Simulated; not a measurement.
## LaIn₃ (Pm-3m): the states at the Fermi level

```xyz
4
Lattice="4.7741 0.0000 0.0000 0.0000 4.7741 0.0000 0.0000 0.0000 4.7741" Properties=species:S:1:pos:R:3 pbc="T T T"
La    0.0000    0.0000    0.0000
In    2.3870    0.0000    2.3870
In    0.0000    2.3870    2.3870
In    2.3870    2.3870    0.0000
```

Level of theory: DFT PBE, spin-orbit coupling, plane waves, PAW; levels and slopes on a dense k mesh at the converged density. Non-magnetic. With an inversion centre and no moment every band is doubly degenerate; a pair is shown and named once. Mesh 22×22×22, interpolated with the band slopes. Cell and positions as given, without relaxation. The cell comes from a database of computed structures, not from a measurement.

### 1. The sheets

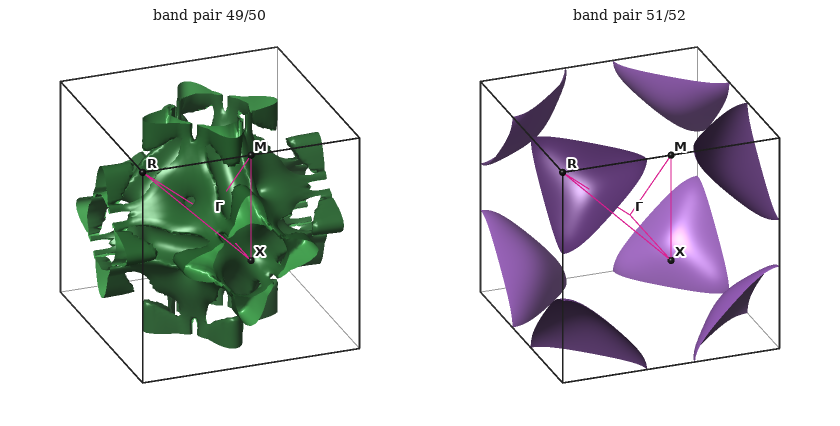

Computed Fermi surface of this crystal. Each panel holds one band. The brighter face of a sheet looks towards empty states.

Summarise the topology of this Fermi surface.

Answer. Two doubly degenerate bands cross the Fermi level; this is a three-dimensional metal.

Band pair 49/50: an open hole network that joins neighbouring zones in all directions (17 % of the zone).
Band pair 51/52: one electron pocket centred at R (17 % of the zone).
A pocket cut by a face of the zone is counted once with the part on the opposite face.
The shape of the surface of band pair 49/50 changes its kind within 0.05 eV of this level, so small parts may appear, vanish, join or separate.

How large are the density of states and the plasma frequency?

Answer. The density of states at the Fermi level is 2.8 states/eV per primitive cell. The intraband plasma frequency is 4.8 eV in all directions.

### 2. Cuts and bands

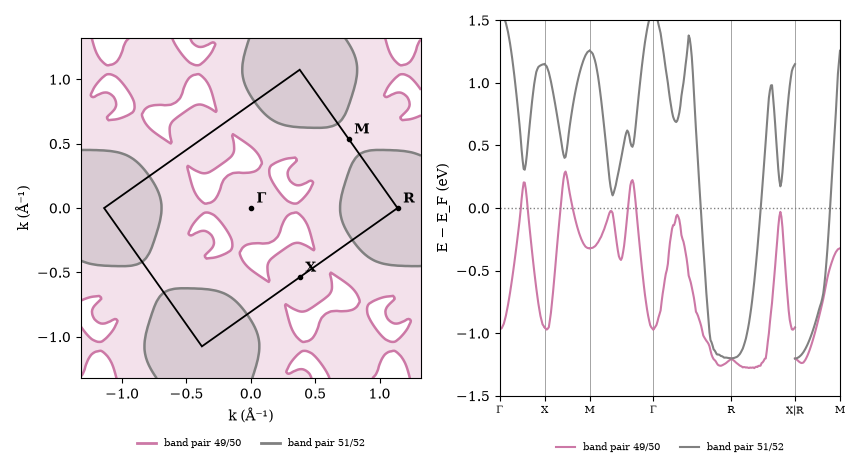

This crystal: cut through the Fermi surface in the plane through Γ, R and M, filled states shaded, and the bands that cross the Fermi level.

For each band, read its level at the labelled points (eV from the Fermi level).

Answer.
| band | Γ | R | M | X |
| --- | --- | --- | --- | --- |
| band pair 49/50 | −0.97 | −1.20 | −0.32 | −0.95 |
| band pair 51/52 | above | −1.20 | +1.26 | +1.15 |

Negative values are filled states; "above" and "below" lie outside the plotted window.

### 3. Speeds

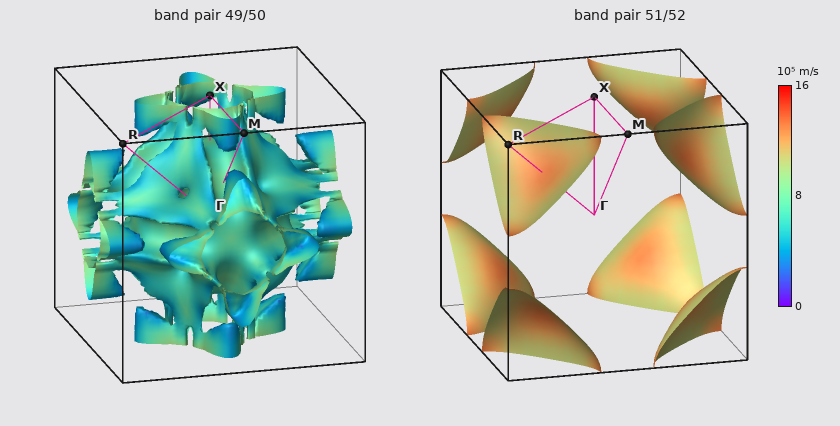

Fermi surface of this crystal, coloured by the Fermi speed.

Give the range and mean of the Fermi speed for each band.

Answer. Band pair 49/50: 3.8 to 8.9 × 10⁵ m/s over most of the sheet, 6.0 × 10⁵ m/s on average over states. Band pair 51/52: 11 to 13 × 10⁵ m/s over most of the sheet, 11 × 10⁵ m/s on average over states.

Which of these bands adds most to the density of states at the Fermi level?

Answer. Band pair 49/50, with 2.5 of 2.8 states/eV per cell.

### 4. Weight on the atoms

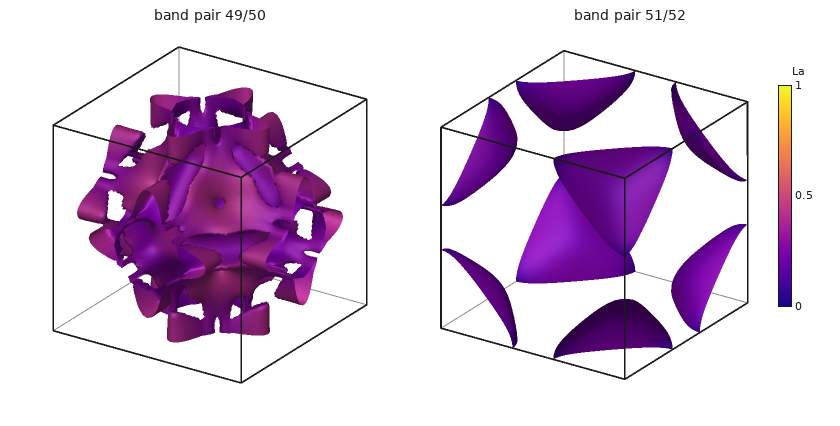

Fermi surface of this crystal, coloured by the weight of the states on La (Voronoi cells).

On which elements do the states at the Fermi level lie?

Answer. Band pair 49/50: In (67 %) and La (33 %). Band pair 51/52: In (77 %) and La (23 %).

Necks and pockets thinner than about two mesh steps aren't resolved, so separate pockets may in truth be joined.

Time for the whole run: 29 min on 1 thread of Arm Neoverse N1, with other jobs on the host, peak memory 2.1 GiB.
